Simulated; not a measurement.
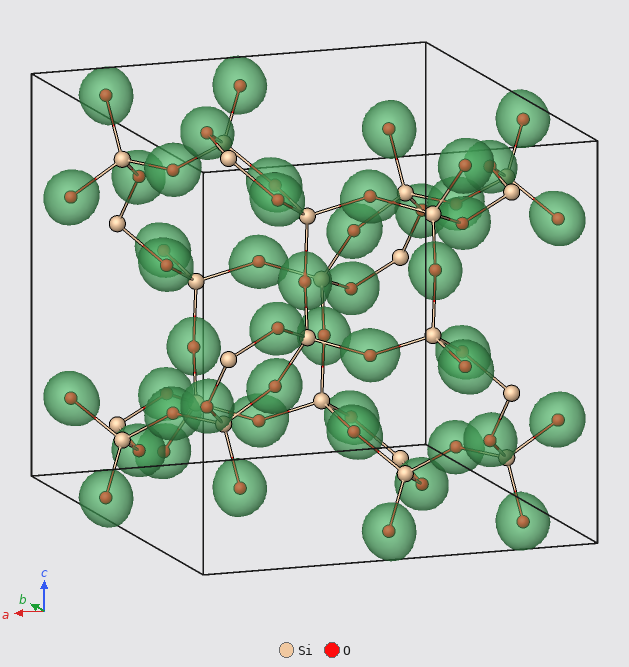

The picture shows: SiO2. Isosurface of the valence pseudo-density at 1.5 e/Å³ (green), seen at an oblique angle. Sticks mark near contacts.

Space group Cccm; a cell that goes back to a database of computed crystals (as listed there, or changed since), not necessarily the ambient phase; not relaxed (largest force 0.5 eV/Å); computed pressure about 3 GPa in this cell.

All numbers below come from DFT, PBE, plane-wave PAW, default files, scalar-relativistic.

The density is the valence pseudo-density of a PAW calculation; it isn't the true density close to the nuclei.

SiO2, 60 atoms, a = 10.29 Å, b = 11.99 Å, c = 10.07 Å, α = 90.00°, β = 90.00°, γ = 90.00°.

**How is the density connected at this value?**

At this value the density breaks into separate islands; it holds about 50 % of the electrons treated as valence. It bridges none of the near contacts. It is pinched off along the shortest Si–O (1.61 Å) contacts. On the grid the lowest density along these lines, outside the cores, is 1.1 e/Å³ (Si–O, 1.61 Å).

**Metal or insulator at this level of theory?**

It is gapped, with a Kohn–Sham gap of 5.8 eV on the k-point mesh (the band edges may lie off the mesh, which would make the gap smaller).

A run of the calculation behind this (30 atoms in its input) took 1.8 min of wall time on one thread of Arm Neoverse V1. Command: `dft run input.yaml --threads 1 --pin off --max-ram 2560MiB --backend cpu --events-out ev --progress --plain --runs-dir out`. The host was shared, and the program was a development build.
